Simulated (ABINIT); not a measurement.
Run report: CsH, geometry relaxation (part 1 of 3)

System: CsH (2 atoms in the cell).
Method: Kohn-Sham DFT of a periodic cell, LDA, PseudoDojo NC SR LDA v0.4.1 standard, no spin polarisation (ABINIT 10.8.3).

The structure derives from an entry of the Crystallography Open Database.

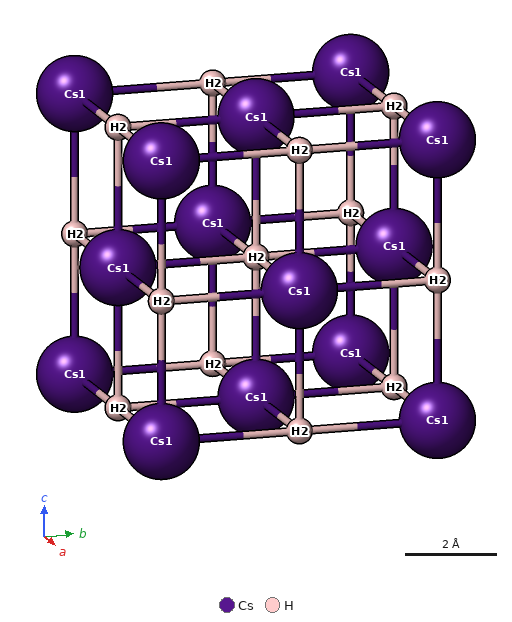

*The starting structure (ball-and-stick view of the cell 4 times as large as that of the calculation, set on its symmetry axes, seen slightly off an axis; atoms are numbered from 1 in the order of the input). An atom can appear more than once, as a periodic image.*

### The input
```
# Pseudopotentials
pp_dirpath "./"
pseudos "Cs.upf, H.upf"

# Structure
acell 3*1.0 Angstrom
rprim
     0.0000000000     3.1880000000     3.1880000000
     3.1880000000     0.0000000000     3.1880000000
     3.1880000000     3.1880000000     0.0000000000
ntypat 2
znucl 55 1
natom 2
typat 1 2
chkprim 0
chksymtnons 0
tolsym 1.0e-6
xred
            0.0            0.0            0.0
            1/2            1/2            1/2

# Plane-wave basis
ecut 37.0
ecutsm 0.5

# k points
kptopt 1
ngkpt 5 5 5
nshiftk 1
shiftk 0.0 0.0 0.0

# Exchange and correlation
ixc 7

# Bands and occupations
nband 9
occopt 3
tsmear 0.05 eV

# SCF cycle
nstep 80
tolvrs 1.0e-12

# Output
iomode 3
prteig 0
prtebands 0
prtwf 0
prtden 0

# Relaxation
ionmov 2
optcell 2
ntime 50
tolmxf 2.0e-5
dilatmx 1.08
```

Machine: 1 thread of Arm Neoverse V1, 112 GiB of memory available, shared host.

Run as:
```bash
abinit run.abi > log 2>&1
```

### The program's output
```
.Version 10.8.3 of ABINIT
 Symmetries : space group Fm -3 m (#225); Bravais cF (face-center cubic)
================================================================================
 Values of the parameters that define the memory need of the present run
     intxc =       0    ionmov =       2      iscf =       7    lmnmax =       8
     lnmax =       8     mgfft =      54  mpssoang =       4    mqgrid =    3001
     natom =       2  nloc_mem =       1    nspden =       1   nspinor =       1
    nsppol =       1      nsym =      48    n1xccc =    2501    ntypat =       2
    occopt =       3   xclevel =       1
       mpw =        5946          nfft =      157464          nkpt =          10
================================================================================
================================================================================

--------------------------------------------------------------------------------
------------- Echo of variables that govern the present computation ------------
--------------------------------------------------------------------------------
 -outvars: echo values of preprocessed input variables --------
            acell      1.8897261259E+00  1.8897261259E+00  1.8897261259E+00 Bohr
              amu      1.32905430E+02  1.00794000E+00
          chkprim           0
      chksymtnons           0
          dilatmx      1.08000000E+00
             ecut      3.70000000E+01 Hartree
           ecutsm      5.00000000E-01 Hartree
           ionmov           2
              ixc           7
         kptrlatt        5    0    0      0    5    0      0    0    5
          kptrlen      4.25992725E+01
            natom           2
            nband           9
            ngfft          54      54      54
             nkpt          10
            nstep          80
             nsym          48
            ntime          50
           ntypat           2
           occopt           3
          optcell           2
           prtden           0
        prtebands           0
           prteig           0
            prtwf           0
            rprim      0.0000000000E+00  3.1880000000E+00  3.1880000000E+00
                       3.1880000000E+00  0.0000000000E+00  3.1880000000E+00
                       3.1880000000E+00  3.1880000000E+00  0.0000000000E+00
          spgroup         225
           tolmxf      2.00000000E-05
           tolsym      1.00000000E-06
           tolvrs      1.00000000E-12
           tsmear      1.83746611E-03 Hartree
            typat      1  2
           xangst      0.0000000000E+00  0.0000000000E+00  0.0000000000E+00
                       3.1880000000E+00  3.1880000000E+00  3.1880000000E+00
            xcart      0.0000000000E+00  0.0000000000E+00  0.0000000000E+00
                       6.0244468894E+00  6.0244468894E+00  6.0244468894E+00
             xred      0.0000000000E+00  0.0000000000E+00  0.0000000000E+00
                       5.0000000000E-01  5.0000000000E-01  5.0000000000E-01
            znucl       55.00000    1.00000

================================================================================

 chkinp: Checking input parameters for consistency.

================================================================================
== DATASET  1 ==================================================================

--- !DatasetInfo
iteration_state: {dtset: 1, }
dimensions: {natom: 2, nkpt: 10, mband: 9, nsppol: 1, nspinor: 1, nspden: 1, mpw: 5946, }
cutoff_energies: {ecut:  37.0, pawecutdg:  -1.0, }
electrons: {nelect:   1.00000000E+01, charge:   0.00000000E+00, occopt:   3.00000000E+00, tsmear:   1.83746611E-03, }
meta: {optdriver: 0, ionmov: 2, optcell: 2, iscf: 7, paral_kgb: 0, }
...

 Exchange-correlation functional for the present dataset will be:
  LDA: Perdew-Wang 92 LSD fit to Ceperley-Alder data - ixc=7
  J.P.Perdew and Y.Wang, PRB 45, 13244 (1992)

 Real(R)+Recip(G) space primitive vectors, cartesian coordinates (Bohr,Bohr^-1):
 R(1)=  0.0000000  6.0244469  6.0244469  G(1)= -0.0829952  0.0829952  0.0829952
 R(2)=  6.0244469  0.0000000  6.0244469  G(2)=  0.0829952 -0.0829952  0.0829952
 R(3)=  6.0244469  6.0244469  0.0000000  G(3)=  0.0829952  0.0829952 -0.0829952
 Unit cell volume ucvol=  4.3730207E+02 bohr^3
 Angles (23,13,12)=  6.00000000E+01  6.00000000E+01  6.00000000E+01 degrees

 getcut: wavevector=  0.0000  0.0000  0.0000  ngfft=  54  54  54
         ecut(hartree)=     43.157   => boxcut(ratio)=   2.14398

--- Pseudopotential description ------------------------------------------------
- pspini: atom type   1  psp file is ./Cs.upf
  55.00000   9.00000  201201                  znucl, zion, pspdat
12 -1012 3 -1 2328                            pspcod,pspxc,lmax,lloc,mmax
     nproj     2     2     2     2

- pspini: atom type   2  psp file is ./H.upf
   1.00000   1.00000  180309                  znucl, zion, pspdat
12 -1012 1 -1 1180                            pspcod,pspxc,lmax,lloc,mmax
     nproj     2     1     0     0

   2.20416525E+02                                ecore*ucvol(ha*bohr**3)
--------------------------------------------------------------------------------

================================================================================

=== [ionmov= 2] Broyden-Fletcher-Goldfarb-Shanno method (forces)
================================================================================

--- Iteration: ( 1/50) Internal Cycle: (1/1)
--------------------------------------------------------------------------------

---SELF-CONSISTENT-FIELD CONVERGENCE--------------------------------------------

--- !BeginCycle
iteration_state: {dtset: 1, itime: 1, icycle: 1, }
solver: {iscf: 7, nstep: 80, nline: 4, wfoptalg: 0, }
tolerances: {tolvrs: 1.00E-12, }
...

     iter   Etot(hartree)      deltaE(h)  residm     vres2
 ETOT  1  -23.999596540130    -2.400E+01 1.188E-02 3.617E+02
 ETOT  2  -24.026732108214    -2.714E-02 8.179E-03 1.775E+00
 ETOT  3  -24.026964354437    -2.322E-04 4.470E-04 8.064E-01
 ETOT  4  -24.027000551941    -3.620E-05 1.965E-04 1.367E-03
 ETOT  5  -24.027000976940    -4.250E-07 6.734E-05 3.751E-04
 ETOT  6  -24.027001019734    -4.279E-08 2.836E-05 1.855E-05
 ETOT  7  -24.027001021625    -1.890E-09 1.274E-05 4.293E-07
 ETOT  8  -24.027001021710    -8.517E-11 4.777E-06 6.860E-08
 ETOT  9  -24.027001021718    -8.640E-12 2.118E-06 5.368E-10
 ETOT 10  -24.027001021719    -1.599E-13 7.963E-07 7.633E-11
 ETOT 11  -24.027001021719    -5.365E-13 3.544E-07 3.574E-12
 ETOT 12  -24.027001021719     3.020E-13 1.359E-07 1.927E-13

 At SCF step   12       vres2   =  1.93E-13 < tolvrs=  1.00E-12 =>converged.

 Cartesian components of stress tensor (hartree/bohr^3)
  sigma(1 1)=  4.30959585E-05  sigma(3 2)=  0.00000000E+00
  sigma(2 2)=  4.30959585E-05  sigma(3 1)=  0.00000000E+00
  sigma(3 3)=  4.30959585E-05  sigma(2 1)=  0.00000000E+00

--- !ResultsGS
iteration_state: {dtset: 1, itime: 1, icycle: 1, }
comment   : Summary of ground state results
lattice_vectors:
- [  0.0000000,   6.0244469,   6.0244469, ]
- [  6.0244469,   0.0000000,   6.0244469, ]
- [  6.0244469,   6.0244469,   0.0000000, ]
lattice_lengths: [   8.51985,    8.51985,    8.51985, ]
lattice_angles: [ 60.000,  60.000,  60.000, ] # degrees, (23, 13, 12)
lattice_volume:   4.3730207E+02
convergence: {deltae:  3.020E-13, res2:  1.927E-13, residm:  1.359E-07, diffor: null, }
etotal    :  -2.40270010E+01
entropy   :   0.00000000E+00
fermie    :   1.01529534E-01
cartesian_stress_tensor: # hartree/bohr^3
- [  4.30959585E-05,   0.00000000E+00,   0.00000000E+00, ]
- [  0.00000000E+00,   4.30959585E-05,   0.00000000E+00, ]
- [  0.00000000E+00,   0.00000000E+00,   4.30959585E-05, ]
pressure_GPa:  -1.2679E+00
xred      :
- [  0.0000E+00,   0.0000E+00,   0.0000E+00, Cs]
- [  5.0000E-01,   5.0000E-01,   5.0000E-01,  H]
cartesian_forces: # hartree/bohr
- [ -0.00000000E+00,  -0.00000000E+00,  -0.00000000E+00, ]
- [ -0.00000000E+00,  -0.00000000E+00,  -0.00000000E+00, ]
force_length_stats: {min:   0.00000000E+00, max:   0.00000000E+00, mean:   0.00000000E+00, }
...

 Integrated electronic density in atomic spheres:
 ------------------------------------------------
 Atom  Sphere_radius  Integrated_density
    1        2.00000          4.46846368
    2        2.00000          1.08473093

---OUTPUT-----------------------------------------------------------------------

 Cartesian coordinates (xcart) [bohr]
  0.00000000000000E+00  0.00000000000000E+00  0.00000000000000E+00
  6.02444688939401E+00  6.02444688939401E+00  6.02444688939401E+00
 Reduced coordinates (xred)
  0.00000000000000E+00  0.00000000000000E+00  0.00000000000000E+00
  5.00000000000000E-01  5.00000000000000E-01  5.00000000000000E-01
 Cartesian forces (fcart) [Ha/bohr]; max,rms= 0.00000E+00 0.00000E+00 (free atoms)
 -0.00000000000000E+00 -0.00000000000000E+00 -0.00000000000000E+00
 -0.00000000000000E+00 -0.00000000000000E+00 -0.00000000000000E+00
 Gradient of E wrt nuclear positions in reduced coordinates (gred)
  0.00000000000000E+00  0.00000000000000E+00  0.00000000000000E+00
  0.00000000000000E+00  0.00000000000000E+00  0.00000000000000E+00
 Scale of Primitive Cell (acell) [bohr]
  1.88972612590778E+00  1.88972612590778E+00  1.88972612590778E+00
 Real space primitive translations (rprimd) [bohr]
  0.00000000000000E+00  6.02444688939401E+00  6.02444688939401E+00
  6.02444688939401E+00  0.00000000000000E+00  6.02444688939401E+00
  6.02444688939401E+00  6.02444688939401E+00  0.00000000000000E+00
 Unitary Cell Volume (ucvol) [Bohr^3]=  4.37302072744930E+02
 Angles (23,13,12)= [degrees]
  6.00000000000000E+01  6.00000000000000E+01  6.00000000000000E+01
 Lengths [Bohr]
  8.51985449677741E+00  8.51985449677741E+00  8.51985449677741E+00
 Stress tensor in cartesian coordinates (strten) [Ha/bohr^3]
  4.30959585080786E-05  0.00000000000000E+00  0.00000000000000E+00
  0.00000000000000E+00  4.30959585080791E-05  0.00000000000000E+00
  0.00000000000000E+00  0.00000000000000E+00  4.30959585080788E-05
 Total energy (etotal) [Ha]= -2.40270010217188E+01

--- Iteration: ( 2/50) Internal Cycle: (1/1)
--------------------------------------------------------------------------------

---SELF-CONSISTENT-FIELD CONVERGENCE--------------------------------------------

--- !BeginCycle
iteration_state: {dtset: 1, itime: 2, icycle: 1, }
solver: {iscf: 7, nstep: 80, nline: 4, wfoptalg: 0, }
tolerances: {tolvrs: 1.00E-12, }
...

     iter   Etot(hartree)      deltaE(h)  residm     vres2
 ETOT  1  -24.027066087268    -2.403E+01 3.104E-06 1.824E-01
 ETOT  2  -24.027072991367    -6.904E-06 2.790E-08 1.084E-02
 ETOT  3  -24.027073240450    -2.491E-07 1.585E-08 3.422E-04
 ETOT  4  -24.027073247537    -7.087E-09 2.190E-09 6.359E-06
 ETOT  5  -24.027073247616    -7.886E-11 2.022E-09 2.716E-07
 ETOT  6  -24.027073247624    -7.994E-12 1.688E-10 2.847E-09
 ETOT  7  -24.027073247626    -2.036E-12 2.217E-10 2.141E-10
 ETOT  8  -24.027073247625     7.319E-13 2.560E-11 1.093E-12
 ETOT  9  -24.027073247625    -3.553E-13 2.913E-11 1.143E-13

 At SCF step    9       vres2   =  1.14E-13 < tolvrs=  1.00E-12 =>converged.

 Cartesian components of stress tensor (hartree/bohr^3)
  sigma(1 1)=  4.21759191E-05  sigma(3 2)=  0.00000000E+00
  sigma(2 2)=  4.21759191E-05  sigma(3 1)=  0.00000000E+00
  sigma(3 3)=  4.21759191E-05  sigma(2 1)=  0.00000000E+00

--- !ResultsGS
iteration_state: {dtset: 1, itime: 2, icycle: 1, }
comment   : Summary of ground state results
lattice_vectors:
- [  0.0000000,   6.0166580,   6.0166580, ]
- [  6.0166580,   0.0000000,   6.0166580, ]
- [  6.0166580,   6.0166580,   0.0000000, ]
lattice_lengths: [   8.50884,    8.50884,    8.50884, ]
lattice_angles: [ 60.000,  60.000,  60.000, ] # degrees, (23, 13, 12)
lattice_volume:   4.3560813E+02
convergence: {deltae: -3.553E-13, res2:  1.143E-13, residm:  2.913E-11, diffor: null, }
etotal    :  -2.40270732E+01
entropy   :   0.00000000E+00
fermie    :   1.02360284E-01
cartesian_stress_tensor: # hartree/bohr^3
- [  4.21759191E-05,   0.00000000E+00,   0.00000000E+00, ]
- [  0.00000000E+00,   4.21759191E-05,   0.00000000E+00, ]
- [  0.00000000E+00,   0.00000000E+00,   4.21759191E-05, ]
pressure_GPa:  -1.2409E+00
xred      :
- [  0.0000E+00,   0.0000E+00,   0.0000E+00, Cs]
- [  5.0000E-01,   5.0000E-01,   5.0000E-01,  H]
cartesian_forces: # hartree/bohr
- [ -0.00000000E+00,  -0.00000000E+00,  -0.00000000E+00, ]
- [ -0.00000000E+00,  -0.00000000E+00,  -0.00000000E+00, ]
force_length_stats: {min:   0.00000000E+00, max:   0.00000000E+00, mean:   0.00000000E+00, }
...

 Integrated electronic density in atomic spheres:
 ------------------------------------------------
 Atom  Sphere_radius  Integrated_density
    1        2.00000          4.48104283
    2        2.00000          1.08753857

---OUTPUT-----------------------------------------------------------------------

 Cartesian coordinates (xcart) [bohr]
  0.00000000000000E+00  0.00000000000000E+00  0.00000000000000E+00
  6.01665800999862E+00  6.01665800999862E+00  6.01665800999862E+00
 Reduced coordinates (xred)
  0.00000000000000E+00  0.00000000000000E+00  0.00000000000000E+00
  5.00000000000000E-01  5.00000000000000E-01  5.00000000000000E-01
 Cartesian forces (fcart) [Ha/bohr]; max,rms= 0.00000E+00 0.00000E+00 (free atoms)
 -0.00000000000000E+00 -0.00000000000000E+00 -0.00000000000000E+00
 -0.00000000000000E+00 -0.00000000000000E+00 -0.00000000000000E+00
 Gradient of E wrt nuclear positions in reduced coordinates (gred)
  0.00000000000000E+00  0.00000000000000E+00  0.00000000000000E+00
  0.00000000000000E+00  0.00000000000000E+00  0.00000000000000E+00
 Scale of Primitive Cell (acell) [bohr]
  8.50883935790077E+00  8.50883935790077E+00  8.50883935790077E+00
 Real space primitive translations (rprimd) [bohr]
  0.00000000000000E+00  6.01665800999862E+00  6.01665800999862E+00
  6.01665800999862E+00  0.00000000000000E+00  6.01665800999862E+00
  6.01665800999862E+00  6.01665800999862E+00  0.00000000000000E+00
 Unitary Cell Volume (ucvol) [Bohr^3]=  4.35608129019237E+02
 Angles (23,13,12)= [degrees]
  6.00000000000000E+01  6.00000000000000E+01  6.00000000000000E+01
 Lengths [Bohr]
  8.50883935790077E+00  8.50883935790077E+00  8.50883935790077E+00
 Stress tensor in cartesian coordinates (strten) [Ha/bohr^3]
  4.21759191442338E-05  0.00000000000000E+00  0.00000000000000E+00
  0.00000000000000E+00  4.21759191442342E-05  0.00000000000000E+00
  0.00000000000000E+00  0.00000000000000E+00  4.21759191442331E-05
 Total energy (etotal) [Ha]= -2.40270732476252E+01

 Difference of energy with previous step (new-old):
           Absolute (Ha)=-7.22259E-05
           Relative     =-3.00603E-06

--- Iteration: ( 3/50) Internal Cycle: (1/1)
--------------------------------------------------------------------------------

---SELF-CONSISTENT-FIELD CONVERGENCE--------------------------------------------

--- !BeginCycle
iteration_state: {dtset: 1, itime: 3, icycle: 1, }
solver: {iscf: 7, nstep: 80, nline: 4, wfoptalg: 0, }
tolerances: {tolvrs: 1.00E-12, }
...

     iter   Etot(hartree)      deltaE(h)  residm     vres2
 ETOT  1  -24.019697409603    -2.402E+01 5.326E-03 2.288E+02
 ETOT  2  -24.028055806370    -8.358E-03 1.285E-05 1.031E+01
 ETOT  3  -24.028295615589    -2.398E-04 1.797E-05 2.922E-01
 ETOT  4  -24.028300939751    -5.324E-06 1.635E-06 5.606E-03
 ETOT  5  -24.028301018089    -7.834E-08 7.575E-08 1.305E-04
 ETOT  6  -24.028301021885    -3.796E-09 1.346E-08 4.939E-07
 ETOT  7  -24.028301021950    -6.528E-11 1.228E-09 1.006E-07
 ETOT  8  -24.028301021959    -9.052E-12 3.013E-10 2.293E-09
 ETOT  9  -24.028301021958     5.755E-13 8.024E-11 1.837E-11
 ETOT 10  -24.028301021958     1.634E-13 2.069E-11 5.299E-13

 At SCF step   10       vres2   =  5.30E-13 < tolvrs=  1.00E-12 =>converged.

 Cartesian components of stress tensor (hartree/bohr^3)
  sigma(1 1)= -9.23994778E-06  sigma(3 2)=  0.00000000E+00
  sigma(2 2)= -9.23994778E-06  sigma(3 1)=  0.00000000E+00
  sigma(3 3)= -9.23994778E-06  sigma(2 1)=  0.00000000E+00
```
